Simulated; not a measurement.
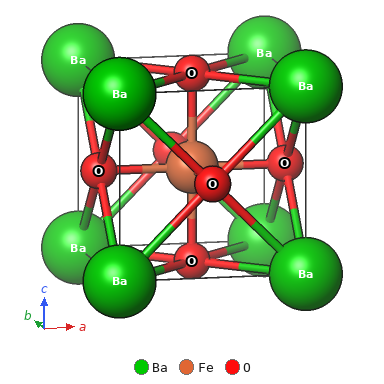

System: BaFeO₃, space group Pm-3m (No. 221). The picture shows the cell.

Structure:
```yaml
crystal:
  lattice:
    - [4.00071, 0.00000, 0.00000]
    - [0.00000, 4.00071, 0.00000]
    - [0.00000, 0.00000, 4.00071]
  atoms:
    - { symbol: Ba, position: [0.00000, 0.00000, 0.00000] }
    - { symbol: Fe, position: [0.50000, 0.50000, 0.50000] }
    - { symbol: O, position: [0.50000, 0.50000, 0.00000] }
    - { symbol: O, position: [0.00000, 0.50000, 0.50000] }
    - { symbol: O, position: [0.50000, 0.00000, 0.50000] }
```

Calculation: plane-wave density functional theory, PAW datasets, Gaussian smearing 0.05 eV: magnetic starts at the geometry given; energies counted from the first row's state on a like mesh; signs (u up, d down) over the magnetic atoms in order. Level: PBE+U, collinear spin. Hubbard U_eff: Fe 4 eV.

- PAW set: soft_2
- wave cutoff: 420 eV
- k mesh of first row: 6×6×6

Key: 1 = ferromagnetic (signs u); 2 = no spin polarisation; 3 = small parallel starting moments (signs u).

Predict the energy relative to the first start of each magnetic start.

Among these starts the lowest are no. 1 and no. 3, which are equal within what the calculation resolves; no. 2 is 482 meV/atom higher. In rising order: no. 1 (0), no. 3 (0), no. 2 (482), in meV/atom. The largest moment, in μB, is 3.553 for no. 1, 0.000 for no. 2 and 3.553 for no. 3. The pressure, in GPa, is 0.00 for no. 1, −9.14 for no. 2 and 0.00 for no. 3.

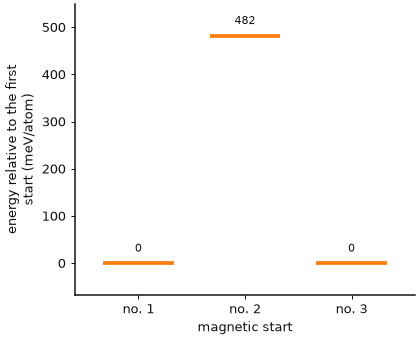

Run times: 3 of the runs behind this (PBE+U single point; inputs of 5 atoms) needed 0.88 to 1.2 s of wall time each, on 4 threads of AMD EPYC 9R45 (Zen 5). Launch command: `dft run input.yaml --threads 4 --pin off --max-ram 7168MiB --backend cpu --events-out ev --progress --plain --runs-dir out`. The hosts were shared, so the times are rough. The program was a development build.
